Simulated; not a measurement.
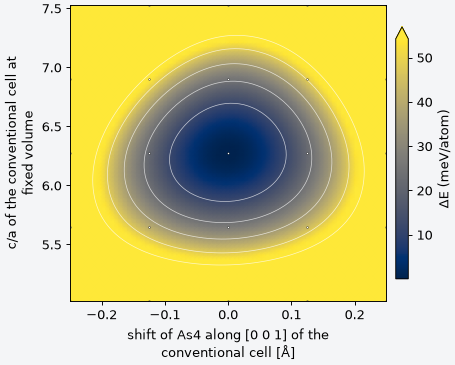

SrSn2As2 (R-3m, No. 166; 5 atoms in the cell). The energy is mapped over a free internal coordinate and the cell. Coordinates scanned: (1) shift of As4 along [0 0 1] of the conventional cell, Cartesian (0 0 1), its symmetry partners moved as symmetry demands (measured in the relaxed cell); (2) c/a of the conventional cell at fixed volume. Nothing is relaxed (all other coordinates fixed). Grid: 5 × 5 points. Points are written as (first, second). Energies are in meV/atom, from the lowest grid point. 5 points of the grid have a gap on the k-mesh. Theory: DFT PBEsol, scalar-relativistic, plane waves, PAW. Settings: cutoff 420 eV, k-mesh 9×9×9, gaussian smearing 0.03 eV, no spin polarisation.

In the figure: a smooth colour map with a few white contour lines, dots at the grid points, one colour for all values above the top of the scale. Between grid points the surface is interpolated.

**Estimate the position of the minimum and the force constants in these coordinates.**

The interpolated minimum is at the first coordinate ≈ 0.000 Å, the second coordinate ≈ 6.28. The curvatures there are about 14 eV/Å² and 0.69 eV, with a cross term of about −0.2 eV/Å (per cell of 5 atoms). Round the minimum the two coordinates are weakly coupled (coupling −0.06 in units of the two stiffnesses).

Time and hardware: the run behind this (5 atoms in its input) took 18 min of wall time on 2 threads of Intel Xeon at 2.5 GHz (Skylake/Cascade Lake). The command was `dft run input.yaml --threads 2 --pin off --max-ram 4096MiB --backend cpu --events-out ev --progress --plain --runs-dir out`. The host was shared, so the time is rough. The program was a development build.
